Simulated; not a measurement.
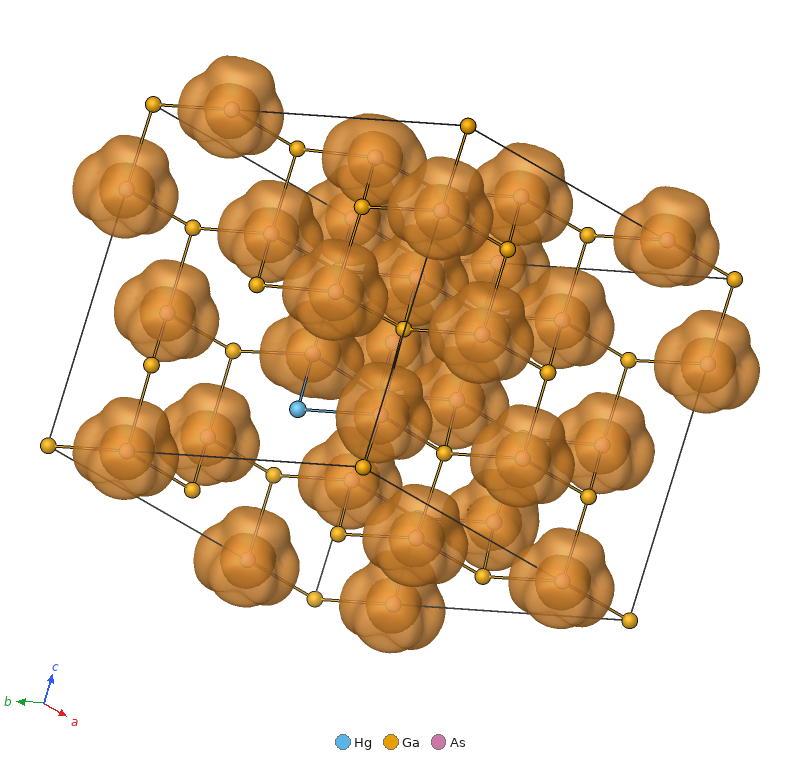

Figure 1: Ga₁₅HgAs₁₆ (cell with a defect). Isosurface of the electron localisation function at 0.6 (orange), seen at an oblique angle. Core shells and regions of very low density are left out. Sticks mark near contacts.

Spin-polarised.

The calculation used DFT PBEsol, scalar-relativistic, plane waves, PAW.

Describe the localisation domains.

Answer. The surface consists of 16 regions on As in which the atom's valence shell and bonds are merged, counted in one cell of 32 atoms. Any copies at cell faces, edges or corners count once.

Values along the shortest contacts:
Ga–As (2.43 Å): the ELF peaks at about 0.80 between the atoms. Hg–As (2.58 Å): the ELF is about 0.40 at the midpoint and 0.25 at its lowest between the atoms.

Cost: the PBEsol relaxation behind this (32 atoms in its input) took 2.5 min of wall time on 8 threads of Arm Neoverse N1, with a peak memory of 4 GiB. The host was shared, and the program was a development build.
